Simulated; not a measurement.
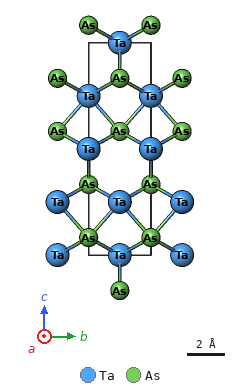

Crystalline TaAs (set up in I4_1md), before the relaxation. A ball-and-stick model of the conventional cell (2 times the calculation's cell), seen along the a axis. Lengths and directions refer to the drawn axes.

Computed with DFT PBE, scalar-relativistic, plane waves, PAW.

Input file:
```yaml
crystal:
  lattice:
    - [-1.7218133622, 1.7218133622, 5.8679415361]
    - [1.7218133622, -1.7218133622, 5.8679415361]
    - [1.7218133622, 1.7218133622, -5.8679415361]
  atoms:
    - { symbol: Ta, position: [0.4999673, 0.9999673, 0.5] }
    - { symbol: Ta, position: [0.7499673, 0.7499673, 0.0] }
    - { symbol: As, position: [0.08263212, 0.58263212, 0.5] }
    - { symbol: As, position: [0.33263212, 0.33263212, 0.0] }
basis:
  ecutwfc: 420
kpoints:
  mp_grid: { grid: [18, 18, 18] }
hamiltonian:
  xc: pbe
scf:
  occupations: { method: gaussian, width: 0.1 }
output:
  forces: true
  stress: true
  eigenvalues: true
  write_density: true
  write_potential: true
  elf: true
  volumetric_format: npy
relax:
  adjacent_minimum: "off"
  f_tol: 0.01
  max_steps: 80
  cell: { stress_tol: 0.05 }
```

Launched with:
```bash
dft run input.yaml --threads 2 --pin off --max-ram 5120MiB --backend cpu --events-out ev --progress --plain --runs-dir out
```

> What does the optimiser find from here?

Over 2 accepted moves (4 points after the start) the energy falls by 1.5 meV per atom. The largest force component goes from 0.023 to under 0.0001 eV/Å. Pressure: 2.11 GPa at the start and 0.00 GPa at the end. The line search rejected the trial step at point 1 of the run, counted from 0. The SCF was repeated once at an unchanged geometry on a basis and grid sized afresh for the cell, which shifted the energy by 0.1 meV per atom at most. No atom moves by more than 0.005 Å relative to the cell. Cell: a = b 3.444 → 3.463 Å (+0.6 %), c 11.736 → 11.735 Å (0.0 %). Volume +1.1 %. Some distances before and after: Ta1–As3 2.621 → 2.632 Å, Ta1–As4 2.612 → 2.622 Å. The space group stays I4_1md (No. 109).

History of the run:

| step | E − E(0), meV/atom | largest force component, eV/Å | pressure, GPa | volume, Å³/atom | note |
| --- | --- | --- | --- | --- | --- |
| 0 | 0.00 | 0.0234 | 2.11 | 17.396 |  |
| 1 | 0.46 | 0.0351 | -2.27 | 17.811 | rejected |
| 2 | -1.46 | 0.0025 | -0.04 | 17.592 |  |
| 3 | -1.46 | 0.0001 | -0.01 | 17.590 |  |
| 4 | -1.51 | 0.0001 | 0.00 | 17.590 | same geometry, new basis |
